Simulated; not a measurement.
# NiSi: geometry relaxation (part 1 of 2)

System: NiSi (P2₁3, 8 atoms in the cell).
Method: DFT PBEsol, scalar-relativistic, plane waves, PAW, no spin polarisation.

The structure derives from an entry of the Crystallography Open Database.

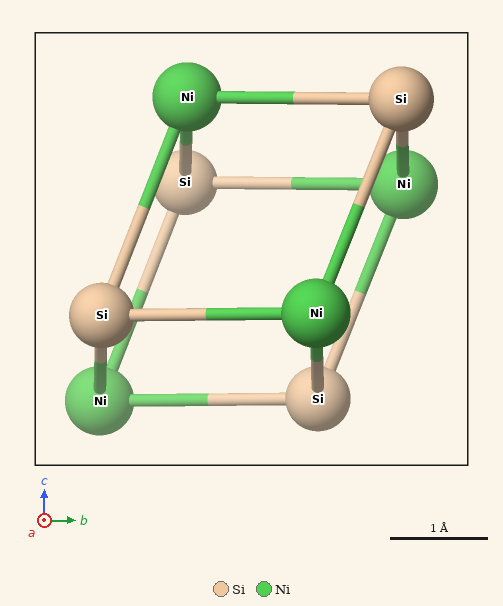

*The starting structure (ball-and-stick view of the cell of the calculation, along the a axis).*

Near neighbours in the crystal (not all of them lie inside the picture): Si has 7 Ni at 2.34 to 2.42 Å; Ni has 7 Si at 2.34 to 2.42 Å.

## The input
```yaml
crystal:
  lattice:
    - [4.4689357728, 0.0, 0.0]
    - [0.0, 4.4689357728, 0.0]
    - [0.0, 0.0, 4.4689357728]
  atoms:
    - { symbol: Si, position: [0.8462669002, 0.8462669002, 0.8462669002] }
    - { symbol: Si, position: [0.6537330998, 0.1537330998, 0.3462669002] }
    - { symbol: Si, position: [0.3462669002, 0.6537330998, 0.1537330998] }
    - { symbol: Si, position: [0.1537330998, 0.3462669002, 0.6537330998] }
    - { symbol: Ni, position: [0.1488310194, 0.1488310194, 0.1488310194] }
    - { symbol: Ni, position: [0.3511689806, 0.8511689806, 0.6488310194] }
    - { symbol: Ni, position: [0.6488310194, 0.3511689806, 0.8511689806] }
    - { symbol: Ni, position: [0.8511689806, 0.6488310194, 0.3511689806] }
basis:
  ecutwfc: 420
kpoints:
  mp_grid: { grid: [8, 8, 8] }
hamiltonian:
  xc: pbesol
scf:
  occupations: { method: gaussian, width: 0.1 }
output:
  forces: true
  stress: true
  eigenvalues: true
  write_density: true
  write_potential: true
  elf: true
  volumetric_format: npy
relax:
  adjacent_minimum: "off"
  f_tol: 0.005
  max_steps: 80
  cell: { stress_tol: 0.05 }
```

Run as:
```bash
dft run input.yaml --threads 2 --pin off --max-ram 5120MiB --backend cpu --events-out ev --progress --plain --runs-dir out
```

## Log
```
Engine: dft, x86_64-unknown-linux-gnu
Pseudopotentials: kind: paw
Pseudopotential: Si, paw, valence charge 4, recommended cutoff 420 eV (normal), Si.paw
Pseudopotential: Ni, paw, valence charge 18, recommended cutoff 420 eV (normal), Ni.paw
Functional definition: PBEsol
  exchange = pbesol_x
  correlation = pbesol_c
Crystal: 8 atoms, lattice volume = 89.251 Å³
Basis set: ecut = 420 eV, 1743 PW (Γ), exchange–correlation on 60×60×60 points (8 copies of the dense FFT grid, shifted against one another)
Bands: 53, of which v1, the nominal top of the filled ones, is band 44 counted from 1 (43 counted from 0)
Symmetry: 12 space group operations
Space group: P213 (ITA 198), of the structure as read, at distance tolerance 4.5e-5 Å
k-points: 45 of 512 (time reversal used)
Non-local potential: Si, projectors of the file, l = 0: 2, l = 1: 2, l = 2: 2
Non-local potential: Ni, projectors of the file, l = 0: 3, l = 1: 2, l = 2: 3, l = 3: 1
PAW form: soft (Blöchl's): semilocal exchange-correlation on the pseudo side does not see the compensation charge
PAW frozen core: Si, regenerated for the run's functional, and the local potential with it (the file was generated under x = pbe(κ = 0.804, μ = 0.2195149727645171), c = pbe(β = 0.06672455060314922))
PAW frozen core: Ni, regenerated for the run's functional, and the local potential with it (the file was generated under x = pbe(κ = 0.804, μ = 0.2195149727645171), c = pbe(β = 0.06672455060314922))
PAW one-centre angular grid: Si, 110 points (default); XC on 64 Gauss nodes
PAW one-centre angular grid: Ni, 590 points (default); XC on 64 Gauss nodes
Initial density: superposition of atomic densities (neutral atoms: chi_scale 0, normalization atom), corrected by the library's trained network
Initial wavefunctions: pseudopotential atomic-orbital guess
Functional: x = pbesol(κ = 0.804, μ = 0.12345679012345678), c = pbesol(β = 0.046)
SCF iter   1: F=—  HF=-25709.902702 eV  |F-HF|=—  |Δ(HF+E_count)|=         —  Δρ=1.92e-2  dr2=1.85e-1  ethr=1.77e-3  ⟨swp⟩=7.5  Hψ=9465  notcnv=0
preconditioner: auto → Resta (q_TF=auto, 2.722 Å⁻¹)  ε∞=17.7  [insulator: Δε(μ)=0.098 eV  Ē_g=7.208 eV  σ=0.100 eV  W_gap=0.51  n_scr=26 (ndim 8)  ℏωp=29.4 eV  f_vac=0.000  D(μ)=2.24/eV (n_scr^D=18)  ε∞_Penn≈17.7]
SCF iter   2: F=—  HF=-25709.874371 eV  |F-HF|=—  |Δ(HF+E_count)|=   2.83e-2  Δρ=4.63e-3  dr2=1.15e-2  ethr=2.11e-4  ⟨swp⟩=2.9  Hψ=4870  notcnv=0  defer=116
SCF iter   3: F=—  HF=-25709.872887 eV  |F-HF|=—  |Δ(HF+E_count)|=   1.48e-3  Δρ=1.40e-3  dr2=1.13e-3  ethr=1.31e-5  ⟨swp⟩=1.1  Hψ=2297  notcnv=0  defer=116
SCF iter   4: F=—  HF=-25709.872641 eV  |F-HF|=—  |Δ(HF+E_count)|=   2.46e-4  Δρ=2.12e-4  dr2=2.05e-5  ethr=1.29e-6  ⟨swp⟩=2.1  Hψ=3333  notcnv=0  defer=116
SCF iter   5: F=—  HF=-25709.872585 eV  |F-HF|=—  |Δ(HF+E_count)|=   5.59e-5  Δρ=4.35e-5  dr2=1.09e-6  ethr=2.33e-8  ⟨swp⟩=2.0  Hψ=3768  notcnv=0  defer=116
SCF iter   6: F=-25709.872585 eV  HF=-25709.872585 eV  |F-HF|=3.09e-8  |Δ(HF+E_count)|=   6.86e-8  Δρ=1.24e-5  dr2=9.53e-8  ethr=1.14e-10  ⟨swp⟩=12.9  Hψ=18939  notcnv=0
SCF 1 converged in 6 iterations: F = -25709.872585 eV  dr2 = 9.53e-8
  Residual-converged pass: ⟨swp⟩=1.0  Hψ=2566  notcnv=0  max |occ|·‖R‖ = 7.1e-9 eV (tolerance 1.0e-8 eV)  dr2=9.53e-8  dr2_onsite=6.62e-8  max |Δocc| = 2.4e-11
  greatest PAW one-centre occupation: 1.001 electrons in one spin orbital (limit 2), on the Ni atom at site 4 (counted from 0), in its partial waves of l = 1
relax step   1: F+E_penalty+E_count = -25709.87258485 eV  Δ(F+E_penalty+E_count) = +0.000e0 eV  max|allowed force component| = 8.277e-3 eV/Å  Δτ_max = 0.0000 Å  P = -0.109 GPa  Ω = 89.251 Å³  (6 SCF iters, dr2 threshold 1.00e-7 eV, accepted)
Crystal: 8 atoms, lattice volume = 89.223 Å³
Initial density: handed on by an earlier stage of this run
Initial wavefunctions: those handed on with the density
iter 1 solved again at ethr=4.62e-9 eV; its pass at ethr=3.10e-3 eV (dr2=4.07e-6 eV) is discarded
SCF iter   1: F=—  HF=-25709.872712 eV  |F-HF|=—  |Δ(HF+E_count)|=         —  Δρ=7.83e-5  dr2=4.02e-6  ethr=4.62e-9  ⟨swp⟩=2.0  Hψ=10055  notcnv=0
preconditioner: auto → Resta (q_TF=auto, 2.722 Å⁻¹)  ε∞=17.5  [insulator: Δε(μ)=0.104 eV  Ē_g=7.242 eV  σ=0.100 eV  W_gap=0.54  n_scr=26 (ndim 8)  ℏωp=29.4 eV  f_vac=0.000  D(μ)=2.10/eV (n_scr^D=18)  ε∞_Penn≈17.5]
SCF iter   2: F=—  HF=-25709.872635 eV  |F-HF|=—  |Δ(HF+E_count)|=   7.69e-5  Δρ=3.32e-5  dr2=9.23e-7  ethr=4.57e-9  ⟨swp⟩=1.8  Hψ=3366  notcnv=0
SCF iter   3: F=—  HF=-25709.872635 eV  |F-HF|=—  |Δ(HF+E_count)|=   3.21e-7  Δρ=1.15e-5  dr2=9.59e-8  ethr=1.05e-9  ⟨swp⟩=2.2  Hψ=3368  notcnv=0
iter 4 did not close the SCF: its close was put off for the readings that it lacked (scf_convergence_deferred on its scf_iter line)
SCF iter   4: F=-25709.872635 eV  HF=-25709.872635 eV  |F-HF|=4.35e-9  |Δ(HF+E_count)|=   2.25e-8  Δρ=3.67e-6  dr2=7.58e-9  ethr=1.09e-10  ⟨swp⟩=2.0  Hψ=3312  notcnv=0
iter 5 did not close the SCF: its close was put off for the readings that it lacked (scf_convergence_deferred on its scf_iter line)
SCF iter   5: F=-25709.872635 eV  HF=-25709.872635 eV  |F-HF|=1.67e-10  |Δ(HF+E_count)|=   1.24e-9  Δρ=5.81e-7  dr2=2.08e-10  ethr=8.61e-12  ⟨swp⟩=2.0  Hψ=3620  notcnv=0
SCF iter   6: F=-25709.872635 eV  HF=-25709.872635 eV  |F-HF|=1.82e-11  |Δ(HF+E_count)|=  5.46e-11  Δρ=1.27e-7  dr2=8.71e-12  ethr=1.00e-12  ⟨swp⟩=5.0  Hψ=12174  notcnv=0
SCF 2 converged in 6 iterations: F = -25709.872635 eV  dr2 = 8.71e-12
  greatest PAW one-centre occupation: 1.001 electrons in one spin orbital (limit 2), on the Ni atom at site 7 (counted from 0), in its partial waves of l = 1
relax step   2: F+E_penalty+E_count = -25709.87263512 eV  Δ(F+E_penalty+E_count) = -5.027e-5 eV  max|allowed force component| = 5.998e-3 eV/Å  Δτ_max = 0.0004 Å  P = -0.049 GPa  Ω = 89.223 Å³  energy of the carried Pulay correction = +8.967e-6 eV  (6 SCF iters, accepted)
Crystal: 8 atoms, lattice volume = 89.193 Å³
iter 1 solved again at ethr=3.22e-8 eV; its pass at ethr=3.10e-3 eV (dr2=2.84e-5 eV) is discarded
SCF iter   1: F=—  HF=-25709.872777 eV  |F-HF|=—  |Δ(HF+E_count)|=         —  Δρ=1.92e-4  dr2=2.77e-5  ethr=3.22e-8  ⟨swp⟩=2.4  Hψ=9152  notcnv=0
preconditioner: auto → Resta (q_TF=auto, 2.722 Å⁻¹)  ε∞=17.5  [insulator: Δε(μ)=0.104 eV  Ē_g=7.244 eV  σ=0.100 eV  W_gap=0.54  n_scr=26 (ndim 8)  ℏωp=29.4 eV  f_vac=0.000  D(μ)=2.10/eV (n_scr^D=18)  ε∞_Penn≈17.5]
SCF iter   2: F=—  HF=-25709.872689 eV  |F-HF|=—  |Δ(HF+E_count)|=   8.86e-5  Δρ=9.78e-5  dr2=8.70e-6  ethr=3.15e-8  ⟨swp⟩=1.0  Hψ=2385  notcnv=0
SCF iter   3: F=—  HF=-25709.872692 eV  |F-HF|=—  |Δ(HF+E_count)|=   3.34e-6  Δρ=3.11e-5  dr2=6.43e-7  ethr=9.88e-9  ⟨swp⟩=2.0  Hψ=3629  notcnv=0
SCF iter   4: F=—  HF=-25709.872691 eV  |F-HF|=—  |Δ(HF+E_count)|=   6.43e-7  Δρ=7.41e-6  dr2=2.76e-8  ethr=7.31e-10  ⟨swp⟩=2.3  Hψ=3670  notcnv=0
iter 5 did not close the SCF: its close was put off for the readings that it lacked (scf_convergence_deferred on its scf_iter line)
SCF iter   5: F=-25709.872691 eV  HF=-25709.872691 eV  |F-HF|=1.12e-9  |Δ(HF+E_count)|=   6.69e-9  Δρ=1.53e-6  dr2=1.21e-9  ethr=3.13e-11  ⟨swp⟩=2.3  Hψ=3780  notcnv=0
SCF iter   6: F=-25709.872691 eV  HF=-25709.872691 eV  |F-HF|=1.46e-11  |Δ(HF+E_count)|=  2.58e-10  Δρ=3.22e-7  dr2=6.28e-11  ethr=1.38e-12  ⟨swp⟩=4.5  Hψ=13204  notcnv=0
SCF 3 converged in 6 iterations: F = -25709.872691 eV  dr2 = 6.28e-11
relax step   3: F+E_penalty+E_count = -25709.87269131 eV  Δ(F+E_penalty+E_count) = -5.619e-5 eV  max|allowed force component| = 1.891e-3 eV/Å  Δτ_max = 0.0011 Å  P = +0.007 GPa  Ω = 89.193 Å³  energy of the carried Pulay correction = +1.848e-5 eV  (6 SCF iters, accepted)
Initial wavefunctions: pseudopotential atomic-orbital guess (no wavefunctions were taken with the density)
iter 1 solved again at ethr=8.11e-7 eV; its pass at ethr=3.10e-3 eV (dr2=7.14e-4 eV) is discarded
SCF iter   1: F=—  HF=-25709.872743 eV  |F-HF|=—  |Δ(HF+E_count)|=         —  Δρ=2.53e-6  dr2=2.09e-9  ethr=8.11e-7  ⟨swp⟩=3.0  Hψ=14414  notcnv=0
eigensolver tolerance schedule: the retry pair's looser diagonalisation over-reported the residual by 341106.00 of it (diagonalisation noise at an unbounded share of the residual, at the tolerance the schedule requests for it); recorded, not acted on — ethr = c·dr2/N_el stays at c = 1.0e-1
SCF iter   2: F=—  HF=-25709.872667 eV  |F-HF|=—  |Δ(HF+E_count)|=   7.66e-5  Δρ=1.13e-6  dr2=3.09e-10  ethr=2.38e-12  ⟨swp⟩=4.0  Hψ=7733  notcnv=0
SCF iter   3: F=—  HF=-25709.872667 eV  |F-HF|=—  |Δ(HF+E_count)|=  5.82e-11  Δρ=7.18e-7  dr2=1.31e-10  ethr=1.00e-12  ⟨swp⟩=1.0  Hψ=2385  notcnv=0
iter 4 did not close the SCF: its close was put off for the readings that it lacked (scf_convergence_deferred on its scf_iter line)
SCF iter   4: F=-25709.872667 eV  HF=-25709.872667 eV  |F-HF|=3.64e-12  |Δ(HF+E_count)|=  4.00e-11  Δρ=2.23e-7  dr2=2.03e-11  ethr=1.00e-12  ⟨swp⟩=1.0  Hψ=2385  notcnv=0
iter 5 did not close the SCF: its close was put off for the readings that it lacked (scf_convergence_deferred on its scf_iter line)
SCF iter   5: F=-25709.872667 eV  HF=-25709.872667 eV  |F-HF|=7.28e-12  |Δ(HF+E_count)|=  3.64e-12  Δρ=7.51e-8  dr2=2.74e-12  ethr=1.00e-12  ⟨swp⟩=1.0  Hψ=2385  notcnv=0
iter 6 did not close the SCF: its close was put off for the readings that it lacked (scf_convergence_deferred on its scf_iter line)
SCF iter   6: F=-25709.872667 eV  HF=-25709.872667 eV  |F-HF|=7.28e-12  |Δ(HF+E_count)|=  3.64e-12  Δρ=3.36e-8  dr2=4.18e-13  ethr=1.00e-12  ⟨swp⟩=1.0  Hψ=2385  notcnv=0
iter 7 did not close the SCF: its close was put off for the readings that it lacked (scf_convergence_deferred on its scf_iter line)
SCF iter   7: F=-25709.872667 eV  HF=-25709.872667 eV  |F-HF|=3.64e-12  |Δ(HF+E_count)|=    0.00e0  Δρ=1.32e-8  dr2=6.16e-14  ethr=1.00e-12  ⟨swp⟩=1.0  Hψ=2385  notcnv=0
SCF iter   8: F=-25709.872667 eV  HF=-25709.872667 eV  |F-HF|=0.00e0  |Δ(HF+E_count)|=  3.64e-12  Δρ=2.99e-9  dr2=3.65e-15  ethr=1.00e-12  ⟨swp⟩=2.4  Hψ=7032  notcnv=0
SCF 4 converged in 8 iterations: F = -25709.872667 eV  dr2 = 3.65e-15
relax step   4: F+E_penalty+E_count = -25709.87266676 eV  Δ(F+E_penalty+E_count) = +2.455e-5 eV  max|allowed force component| = 1.892e-3 eV/Å  Δτ_max = 0.0000 Å  P = +0.007 GPa  Ω = 89.193 Å³  stress off target by 7.50e-3 GPa  SCF on the basis re-selected at this cell (its energy is not comparable with the rows above)  (8 SCF iters)
```

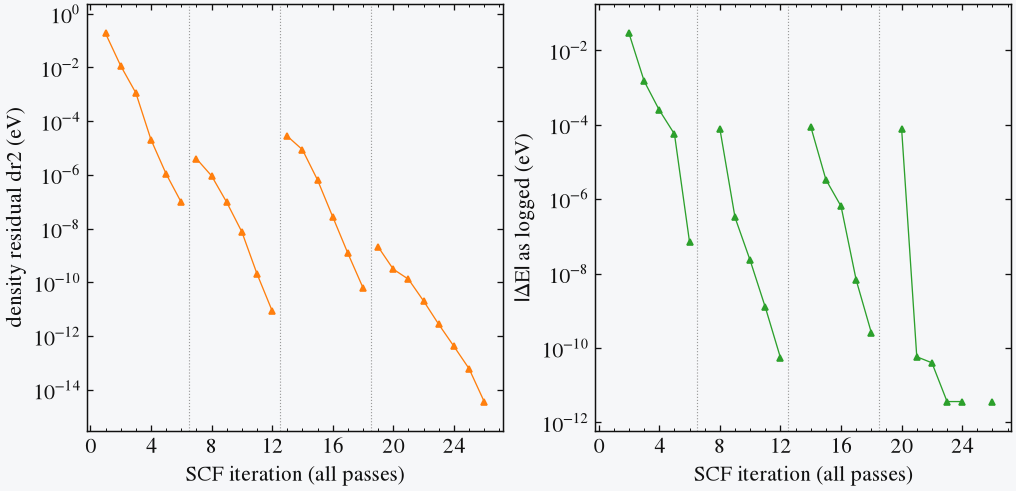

*Convergence of the self-consistent field: density residual dr2 and size of the energy change against the SCF iteration. The dotted lines part the SCF passes of the relaxation: geometry steps, rejected trials and re-solves on a re-selected basis.*

The passes take 6, 6, 6 and 8 iterations.

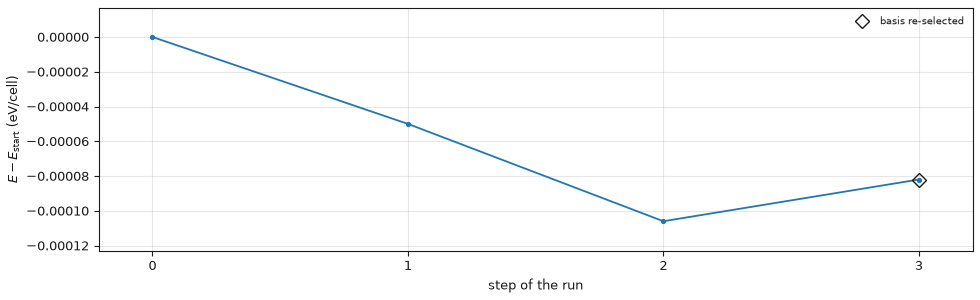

*Progress of the relaxation, step by step (the first geometry is step 0 here and step 1 in the log).*

The energy falls by 0.1 meV per cell of the calculation in 2 geometry steps. Largest force component: 0.0083 eV/Å at the start, 0.0019 eV/Å at the end. The pressure goes from −0.11 to 0.01 GPa. The atoms keep their places relative to the cell (all moves are under 0.005 Å). Cell: a = b = c 4.469 → 4.468 Å (0.0 %). Volume −0.1 %. The space group stays P2_13 (No. 198). A last SCF at the same geometry on a re-selected plane-wave basis shifts the energy by +0.0 meV per cell of the calculation. (Atoms are counted from 1 in the order of the input.)

A run of the PBEsol cell relaxation behind this (8 atoms in its input) took 21 s (wall time) on 2 threads of Intel Xeon 6975P-C (Granite Rapids), with a peak memory of 0.51 GiB. The host was shared, so the time is rough. The program was a development build.
